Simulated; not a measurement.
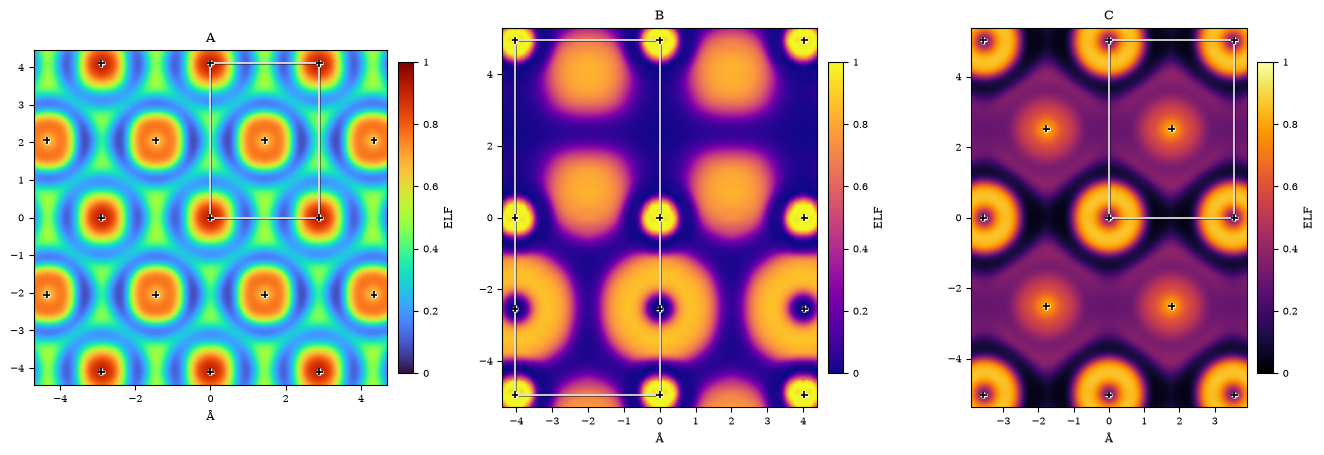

The ELF of 3 systems, each on a plane through atoms (crosses mark nuclei in the plane).

All numbers below come from DFT r2SCAN, scalar-relativistic, plane waves, PAW.

System 1: Li₂S, the (100) plane of the conventional cell. Space group R3m; changed on purpose from its base cell (all Li atoms moved +0.075 Å, as atom 1 towards its neighbour atom 3 (S) at 2.472 A).

System 2: MnV, the (011) plane of the conventional cell. Space group Pm-3m; computed pressure about 8 GPa in this cell; spin-polarised.

```yaml
crystal:
  lattice:
    - [2.90000, 0.00000, 0.00000]
    - [0.00000, 2.90000, 0.00000]
    - [0.00000, 0.00000, 2.90000]
  atoms:
    - { symbol: Mn, position: [0.00000, 0.00000, 0.00000] }
    - { symbol: V, position: [0.50000, 0.50000, 0.50000] }
```

System 3: YAu, the (110) plane of the conventional cell. Space group Pm-3m; computed pressure about 2 GPa in this cell.

```
Y Au
1.0
     3.55900    0.00000    0.00000
     0.00000    3.55900    0.00000
     0.00000    0.00000    3.55900
Y Au
1 1
Direct
  0.50000 0.50000 0.50000
  0.00000 0.00000 0.00000
```

Q: Match each panel to its system.

A: Panel A is system 2, MnV: the plane holds Mn and V. Mn–V (2.51 Å): the ELF is about 0.25 at the midpoint; no shared electron pair shows on this line. Panel B is system 1, Li₂S: the plane holds Li and S. Li–S (2.40 Å): the ELF peaks at about 0.90 in the valence shell of S, 0.9 Å from its nucleus, and falls to about 0 next to Li: an ionic contact with no shared pair. Panel C is system 3, YAu: the plane holds Y and Au. Y–Au (3.08 Å): the ELF is about 0.25 at the midpoint: no localised pair shows between them.

Timing: of two of the runs behind this (r2SCAN single point; inputs of 2 to 3 atoms), the shorter took 8.8 s of wall time and the longer 1.7 min, on one thread of Arm Neoverse V1 or Arm Neoverse V2. Launch command: `dft run input.yaml --threads 1 --pin off --max-ram 2560MiB --backend cpu --events-out ev --progress --plain --runs-dir out`. The hosts were shared, and the program was a development build.
